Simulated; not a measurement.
The structure in question:

```cif
data_structure
_symmetry_space_group_name_H-M 'P 63/m m c'
_symmetry_Int_Tables_number 194
_cell_length_a 3.0130
_cell_length_b 3.0130
_cell_length_c 13.5233
_cell_angle_alpha 90.000
_cell_angle_beta 90.000
_cell_angle_gamma 120.000
_cell_volume 106.32
loop_
_atom_site_label
_atom_site_type_symbol
_atom_site_symmetry_multiplicity
_atom_site_Wyckoff_symbol
_atom_site_fract_x
_atom_site_fract_y
_atom_site_fract_z
_atom_site_occupancy
Ti1 Ti 4 f 0.33333 0.66667 0.08371 1
Al1 Al 2 d 0.33333 0.66667 0.75000 1
C1 C 2 a 0.00000 0.00000 0.00000 1
```

> Characterise the structure given above.

It has the composition Ti2AlC. The structure has P6_3/mmc (No. 194) symmetry and a primitive hexagonal lattice. Counting shared atoms by their share gives 4 Ti, 2 Al, 2 C, or 8 atoms. The coordination shell of Ti holds three Ti, three Al and three C (2.86 Å to Ti, 2.84 Å to Al, 2.08 Å to C). The Al atoms are each bonded to six Ti and six Al in an anticuboctahedral arrangement (2.84 Å to Ti, 3.01 Å to Al). C bonds to six Ti in an octahedral arrangement at 2.08 Å. Some metal-metal contacts may not be counted. The bonds build a three-dimensional framework.

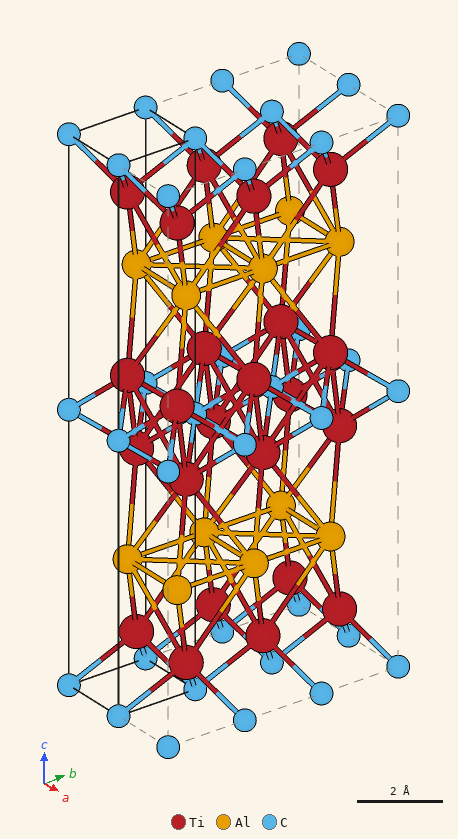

Figure: ball-and-stick view slightly off an axis. One conventional unit cell is drawn solid; the view covers 2×3×1 cells.

The initial geometry was a structure listed in the Materials Project. Earlier steps of the study may have refined or changed the cell and positions. It was run through an electronic-structure code as a DFT input.

Timing: a run of the LDA phonon calculation behind this needed 1.9 min on 2 threads of AMD EPYC 9R45 (Zen 5), with a peak memory of 2.6 GiB. Launch command: `dft run input.yaml --threads 2 --pin off --max-ram 7168MiB --backend cpu --events-out ev --progress --plain --runs-dir out`. The host was shared, so the time is rough. The program was a development build.
